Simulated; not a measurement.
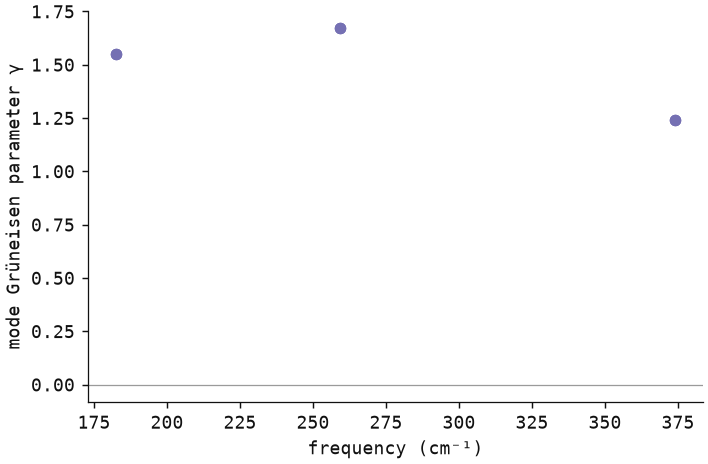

Plotted: mode Grüneisen parameters against frequency for LiGa, space group Fd-3m (No. 227).

Starting cell:
```yaml
crystal:
  lattice:
    - [0.00000, 3.02751, 3.02751]
    - [3.02751, 0.00000, 3.02751]
    - [3.02751, 3.02751, 0.00000]
  atoms:
    - { symbol: Li, position: [0.00000, 0.00000, 0.00000] }
    - { symbol: Li, position: [0.25000, 0.25000, 0.25000] }
    - { symbol: Ga, position: [0.50000, 0.50000, 0.50000] }
    - { symbol: Ga, position: [0.75000, 0.75000, 0.75000] }
```

Method: mode Grüneisen parameters, minus d ln(frequency) over d ln(volume), from cells at 0.98 and 1.02 times the rest volume with shape and atoms relaxed, modes matched by rank; plane waves with PAW datasets, Γ-centred k mesh. Level: LDA, no spin polarisation.

wave cutoff 420 eV; k mesh 12×12×12; occupations Fermi–Dirac; smearing width 0.15 eV; phonon method linear response; q mesh 1×1×1.

> What range do the mode Grüneisen parameters cover, and does any mode soften under pressure?

They run from 1.24 to 1.67; none is negative, so every mode shown stiffens under compression.

Limits of the calculation: metal sensitive to the k mesh.

The computed values:

```tsv
at	frequency (cm⁻¹)	γ
(0 0 0)	182.4	1.55
(0 0 0)	182.4	1.55
(0 0 0)	182.4	1.55
(0 0 0)	259.2	1.67
(0 0 0)	259.2	1.67
(0 0 0)	259.2	1.67
(0 0 0)	374.1	1.24
(0 0 0)	374.1	1.24
(0 0 0)	374.1	1.24
```

Wall-clock times: LDA single point (2 runs, 4 atoms), 4.7 to 4.8 s each; LDA cell relaxation (4 atoms), 16 s; LDA phonon run (3 runs), 55 to 57 s each. They ran on one thread of Arm Neoverse V2. Launch command: `dft run input.yaml --threads 1 --pin off --max-ram 3072MiB --backend cpu --events-out ev --progress --plain --runs-dir out`. Each time covers all that its run computed. The hosts were shared with other jobs. The program was a development build.
